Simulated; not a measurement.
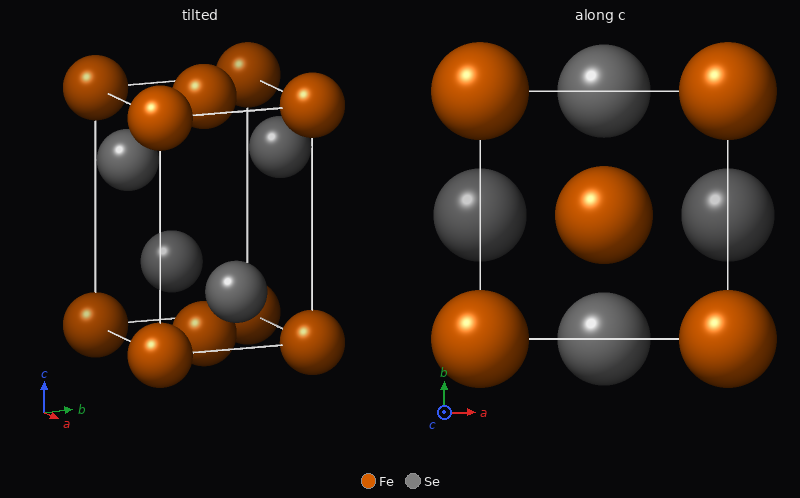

Figure: spheres-only view slightly off an axis and along the c axis. The frame is the conventional unit cell; atoms at its boundary are shown with their periodic copies.

Cell dimensions are a = 3.774 Å, b = 3.774 Å, c = 5.522 Å, α = 90.00°, β = 90.00°, γ = 90.00°.

Question: Find the formula by counting the atoms in the cell.

Answer: FeSe. The cell holds 2 Fe, 2 Se, counting shared atoms by their share.

Question: Name the space group.

Answer: P4/nmm (No. 129), with Fe on 2a and Se on 2c.

The structure was taken from a measured structure from the Crystallography Open Database. The atoms were relaxed in a fixed cell with DFT PBE+D3(BJ), scalar-relativistic, plane waves, PAW.

At this level of theory the cell isn't at rest (stretched, at -4 GPa), so its distances can differ from those at equilibrium, the more so the softer the solid.

The PBE+D3(BJ) relaxation behind this (4 atoms in its input) took 2 min on one thread of Arm Neoverse V1. The host was shared, so the time is rough. The program was a development build.
